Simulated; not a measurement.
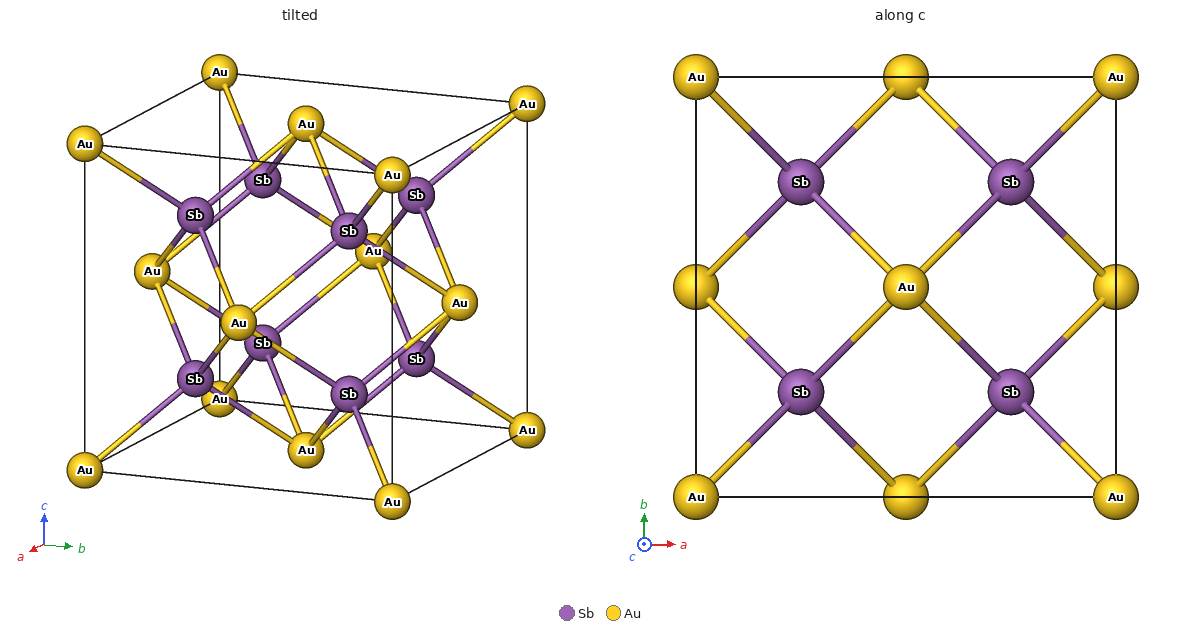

Drawn in the ball-and-stick manner and seen slightly off an axis and along the c axis. The parallelepiped is the conventional unit cell.

Sb$_{2}$Au, antifluorite, space group Fm-3m (No. 225), a = 6.881 Å, b = 6.881 Å, c = 6.881 Å, α = 90.00°, β = 90.00°, γ = 90.00°. The initial geometry was a structure as deposited in the Crystallography Open Database. Earlier steps of the study may have refined or changed the cell and positions. The program was used for an electronic-structure calculation on it.

This one geometry was computed with an electronic-structure code (DFT, plane waves, PAW) at four levels of theory: PBE, PBEsol, r2SCAN and PBE with spin-orbit coupling.

**Which level gives the highest pressure at this volume, and what does that say about its equilibrium volume?**

Highest: PBE (0.0 GPa) and PBE with spin-orbit coupling (-0.2 GPa), which points to the largest equilibrium volume. Lowest, with the smallest volume: PBEsol (-3.5 GPa). Levels within 0.5 GPa of each other can't be told apart.

**How does the band gap change with the level of theory?**

All levels give a metal.

**Collect the results in a table.**

| level | cutoff (eV) | k-mesh of the run's cell | gap (eV) | pressure (GPa) |
| --- | --- | --- | --- | --- |
| PBE | 420 | 10×10×10 | metal | 0.0 |
| PBEsol | 420 | 10×10×10 | metal | -3.5 |
| r2SCAN | 500 | 10×10×10 | metal | -1.4 |
| PBE with spin-orbit coupling | 420 | 10×10×10 | metal | -0.2 |

Gaps are taken on the k-mesh, the band path or extra points of each run.

Wall time of the runs with 3 atoms in the input: PBE single point, 41 s; PBEsol single point, 42 s; r2SCAN single point, 59 s; PBE single point with spin-orbit coupling, 2 min. They ran on one thread of Arm Neoverse V1. Launch command: `dft run input.yaml --threads 1 --pin off --max-ram 2560MiB --backend cpu --events-out ev --progress --plain --runs-dir out`. The times give a sense of scale, and aren't a controlled comparison. The hosts were shared, so the times are rough. The program was a development build.
